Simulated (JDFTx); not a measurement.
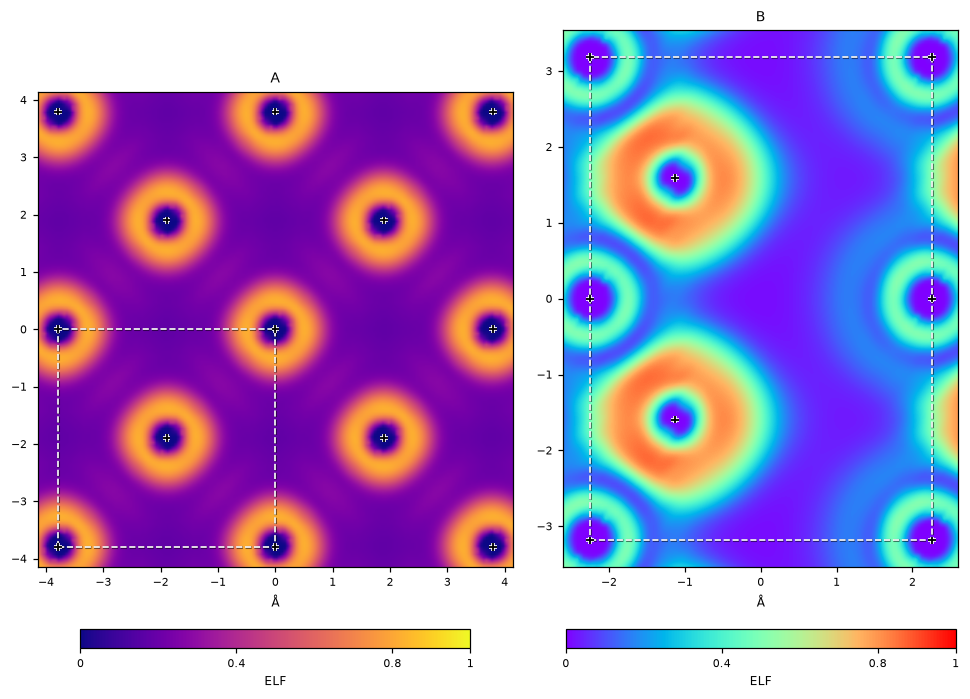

The electron localisation function of 2 systems, each on a plane through atoms (crosses mark nuclei in the plane).

Computed with Kohn-Sham DFT of a periodic cell, PBEsol, PseudoDojo-SR-PBEsol-0.4.1-standard in JDFTx.

System 1: Rh, the (010) plane of the conventional cell. Space group Fm-3m; computed pressure about −3 GPa in this cell.

```xyz
4
Lattice="3.7957 0.0000 0.0000 0.0000 3.7957 0.0000 0.0000 0.0000 3.7957" Properties=species:S:1:pos:R:3 pbc="T T T"
Rh    0.0000    0.0000    0.0000
Rh    1.8979    1.8979    0.0000
Rh    1.8979    0.0000    1.8979
Rh    0.0000    1.8979    1.8979
```

System 2: GaN, the (110) plane of the conventional cell. Space group F-43m; a cell that goes back to a database of computed crystals (as listed there, or changed since), not necessarily the ambient phase.

```yaml
crystal:
  lattice:
    - [4.50700, 0.00000, 0.00000]
    - [0.00000, 0.00000, -4.50700]
    - [0.00000, 4.50700, 0.00000]
  atoms:
    - { symbol: Ga, position: [0.50000, 0.50000, 0.00000] }
    - { symbol: Ga, position: [0.00000, 0.50000, 0.50000] }
    - { symbol: Ga, position: [0.00000, 0.00000, 0.00000] }
    - { symbol: Ga, position: [0.50000, 0.00000, 0.50000] }
    - { symbol: N, position: [0.25000, 0.75000, 0.25000] }
    - { symbol: N, position: [0.75000, 0.75000, 0.75000] }
    - { symbol: N, position: [0.75000, 0.25000, 0.25000] }
    - { symbol: N, position: [0.25000, 0.25000, 0.75000] }
```

Which map belongs to which system?

Answer. Panel A is system 1, Rh: the plane holds Rh. Rh–Rh (2.68 Å): the ELF is about 0.25 at the midpoint; no shared electron pair shows on this line. Panel B is system 2, GaN: the plane holds Ga and N. Ga–N (1.95 Å): the ELF peaks at about 0.85 in the valence shell of N, 0.6 Å from its nucleus, and is about 0.40 at the midpoint.

Wall times: PBEsol equation of state, 26 s on one thread of Arm Neoverse V2; PBEsol single point (2 atoms), 68 s on one thread of Arm Neoverse V1. Launch command of the longer: `jdftx -c 1 -i GaN.in -o GaN.out`. Each time covers all that its run computed. The hosts were shared with other jobs.
